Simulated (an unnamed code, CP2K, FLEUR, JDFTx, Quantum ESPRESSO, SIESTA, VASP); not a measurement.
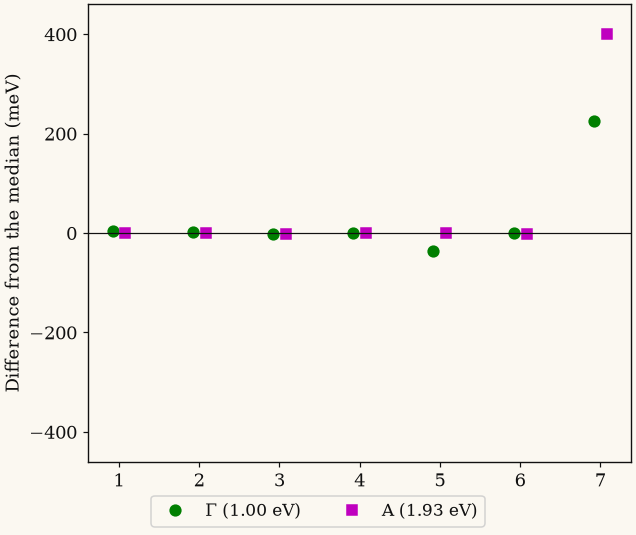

Lowest conduction level at each named k point, counted from the valence-band top at Γ, for wurtzite InP, space group P6_3mc (No. 186), 4 atoms in the cell, volume scaled by a factor 0.94; a = 4.083 Å, c = 6.700 Å (hexagonal axes). Seven programs ran PBE (no spin polarisation, no spin-orbit coupling) on the same cell and 7×7×4 k mesh. The plot shows each result less the median of the plane-wave and all-electron runs, which the legend gives. The cell is at 7 GPa in the unnamed code.

Question: The programs are the unnamed code, CP2K, FLEUR, JDFTx, Quantum ESPRESSO, SIESTA and VASP. Which number lies farthest out, and which program is it likely to be?

Answer: Number 7, off by +400 meV at A; it is SIESTA (local basis). The numbers: 1 Quantum ESPRESSO; 2 the unnamed code; 3 JDFTx; 4 FLEUR; 5 CP2K; 6 VASP; 7 SIESTA.

The plane-wave and all-electron programs (unnamed code, JDFTx, Quantum ESPRESSO, VASP and FLEUR) agree within 7 meV at these points. SIESTA departs by up to +400 meV (at A) and CP2K departs by up to −36 meV (at Γ).

| program | kind | valence electrons | Γ (eV) | A (eV) |
| --- | --- | --- | --- | --- |
| Quantum ESPRESSO | plane waves | 36 | 1.008 | 1.932 |
| unnamed code | plane waves | 36 | 1.006 | 1.933 |
| JDFTx | plane waves | 36 | 1.002 | 1.931 |
| FLEUR | all-electron | – | 1.004 | 1.933 |
| CP2K | local basis | 36 | 0.968 | 1.933 |
| VASP | plane waves | 36 | 1.003 | 1.930 |
| SIESTA | local basis | 36 | 1.229 | 2.333 |

Settings. SSSP 1.3 efficiency PBE, 748 eV cutoff, Fermi-Dirac smearing of 0.05 eV (Quantum ESPRESSO 7.5). Unnamed-code PAW, 420 eV cutoff, Fermi-Dirac smearing of 0.05 eV (unnamed code). PseudoDojo-SR-PBE-0.5-standard, 952 eV cutoff, Fermi-Dirac smearing of 0.05 eV (JDFTx 1.7.0 (patched build)). all-electron, Fermi-Dirac smearing of 0.05 eV (FLEUR). POTENTIAL_UZH In GTH-PBE-q13, P GTH-PBE-q5; TZVP-MOLOPT-PBE-GTH basis, Fermi-Dirac smearing of 0.05 eV (CP2K 2026.2). VASP PAW PBE potentials, release 64 (In_d, P), 520 eV cutoff, Fermi-Dirac smearing of 0.05 eV (VASP 6.6.1). PseudoDojo 0.4 standard (PBE files), DZ (energy shift 0.01 Ry) basis, Fermi-Dirac smearing of 0.05 eV (SIESTA 5.4.2).

Spin-orbit coupling is left out, which matters for In. LDA, GGA and most meta-GGA functionals understate gaps. The usual form of InP is zincblende. SIESTA and CP2K: the basis of atomic orbitals isn't converged, which shifts gaps and empty levels. SIESTA: the basis has no polarisation orbitals.

How long it took:

|  | unnamed code | CP2K | FLEUR | JDFTx | Quantum ESPRESSO | SIESTA | VASP |
| --- | --- | --- | --- | --- | --- | --- | --- |
| wall time | 9.5 s | – | – | – | – | – | – |
| run on | 1 thread | 1 thread | 1 thread | 1 thread | 1 thread | 1 thread | 1 core |
| processor | Intel Xeon at 2.3 GHz | Arm Neoverse V1 | Intel Xeon Platinum 8488C (Sapphire Rapids) | Arm Neoverse V1 | Arm Neoverse V2 | Intel Xeon at 2.5 GHz (Skylake/Cascade Lake) | AMD EPYC 9R45 (Zen 5) |
| launch command | `dft run input.yaml --threads 1 --pin off --max-ram 3584MiB --backend cpu --events-out ev --progress --plain --runs-dir out` | `OMP_NUM_THREADS=1 cp2k.psmp -i inp_eos.inp -o inp_eos.out` | `inpgen -f crystal.txt -profile fastHighL; fleur` | `jdftx -c 1 -i InP.in -o InP.out` | `OMP_NUM_THREADS=1 pw.x -in pw.in > pw.out` | `siesta < InP.fdf > InP.out 2>&1` | `mpirun -np 1 vasp_std > vasp.out` |

Each run was timed once on a host shared with other jobs, which can slow it. A time includes anything else that the run computed. The unnamed code was a development build.
